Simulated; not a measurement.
Here is a crystal structure:

```cif
data_structure
_symmetry_space_group_name_H-M 'P 1'
_symmetry_Int_Tables_number 1
_cell_length_a 5.4279
_cell_length_b 5.4279
_cell_length_c 15.0488
_cell_angle_alpha 90.000
_cell_angle_beta 90.000
_cell_angle_gamma 120.000
_cell_volume 383.97
loop_
_atom_site_label
_atom_site_type_symbol
_atom_site_fract_x
_atom_site_fract_y
_atom_site_fract_z
_atom_site_occupancy
Bi1 Bi 0.00000 0.00000 0.00000 1
Na1 Na 0.33333 0.66667 0.16667 1
F1 F 0.31900 0.05400 0.08000 1
F2 F 0.94600 0.26500 0.08000 1
F3 F 0.73500 0.68100 0.08000 1
F4 F 0.34767 0.27933 0.25333 1
F5 F 0.72067 0.06833 0.25333 1
F6 F 0.93167 0.65233 0.25333 1
Bi2 Bi 0.66667 0.33333 0.33333 1
Na2 Na 0.00000 0.00000 0.50000 1
F7 F 0.98567 0.38733 0.41333 1
F8 F 0.61267 0.59833 0.41333 1
F9 F 0.40167 0.01433 0.41333 1
F10 F 0.01433 0.61267 0.58667 1
F11 F 0.38733 0.40167 0.58667 1
F12 F 0.59833 0.98567 0.58667 1
Bi3 Bi 0.33333 0.66667 0.66667 1
Na3 Na 0.66667 0.33333 0.83333 1
F13 F 0.65233 0.72067 0.74667 1
F14 F 0.27933 0.93167 0.74667 1
F15 F 0.06833 0.34767 0.74667 1
F16 F 0.68100 0.94600 0.92000 1
F17 F 0.05400 0.73500 0.92000 1
F18 F 0.26500 0.31900 0.92000 1
```

Question: What crystal do these data define?

Answer: The formula is NaBiF₆. The structure has R-3 (No. 148) symmetry and a rhombohedral (trigonal R) lattice. Content of the cell: 3 Na, 3 Bi, 18 F (Z = 3). Bi is linked to six F in an octahedral arrangement at 2.01 Å. Each Na atom is coordinated by six F in a distorted octahedral arrangement at 2.51 Å. Around each F lies one Bi and one Na in a bent arrangement (2.01 Å to Bi, 2.51 Å to Na). With all bonds counted the structure is a three-dimensional framework. Leaving out the bonds to Na, what remains is separate BiF6 groups.

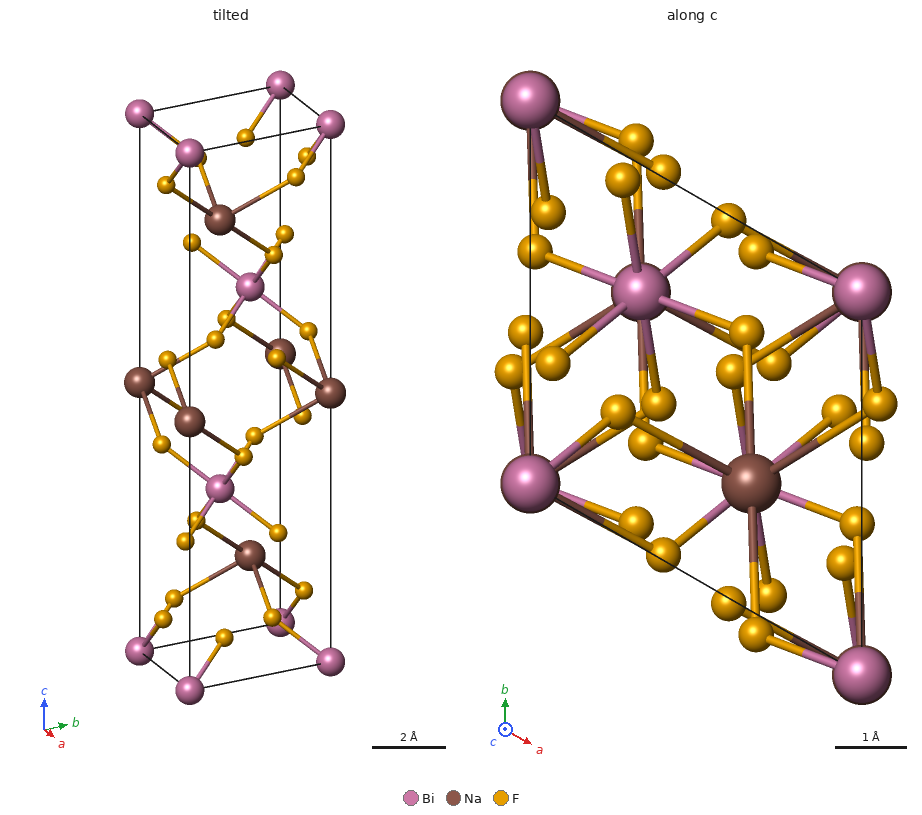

An orthographic ball-and-stick view of the structure, slightly off an axis and along the c axis. The conventional unit cell is outlined; an atom on or near a face, edge or corner is repeated at each equivalent position.

Provenance: a structure as deposited in the Crystallography Open Database, scaled to 97.8 % of the listed volume; not relaxed. It was run through an electronic-structure code as a DFT input.

Timing: the run behind this (8 atoms in its input) took 61 s of wall time on one thread (processor not recorded). The program was a development build.
